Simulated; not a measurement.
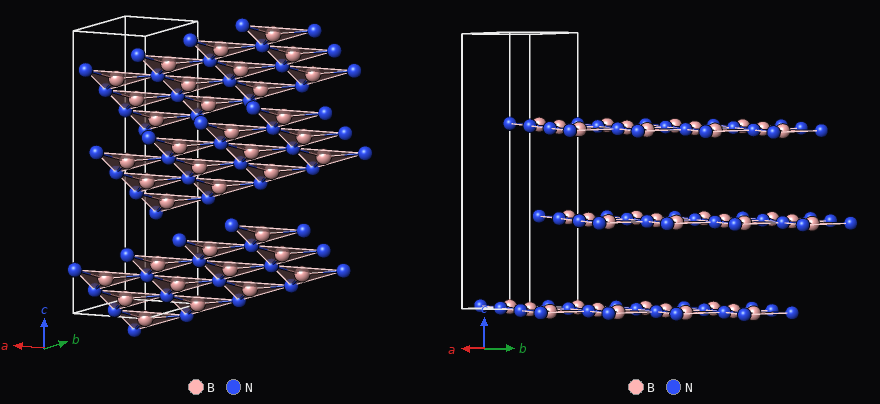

Polyhedra are drawn about B (bonds: B–N below 1.6 Å); other atoms are plain spheres. Two views of the same piece.

The compound is BN (space group R3m, No. 160), taken as the input geometry of an electronic-structure calculation (not necessarily at equilibrium).

### What figure surrounds each B atom, and what does it share with the other drawn polyhedra?

B: BN3 triangle, sharing corners with six neighbours.

### How do these polyhedra hang together as a whole?

They form layers of corner-sharing triangles parallel to (001).

A run of the PBE+D3(BJ) single point behind this (64 atoms in its input) took 2.7 s of wall time on 4 threads of Arm Neoverse V1, with a peak memory of 0.63 GiB. The host was shared, and the program was a development build.
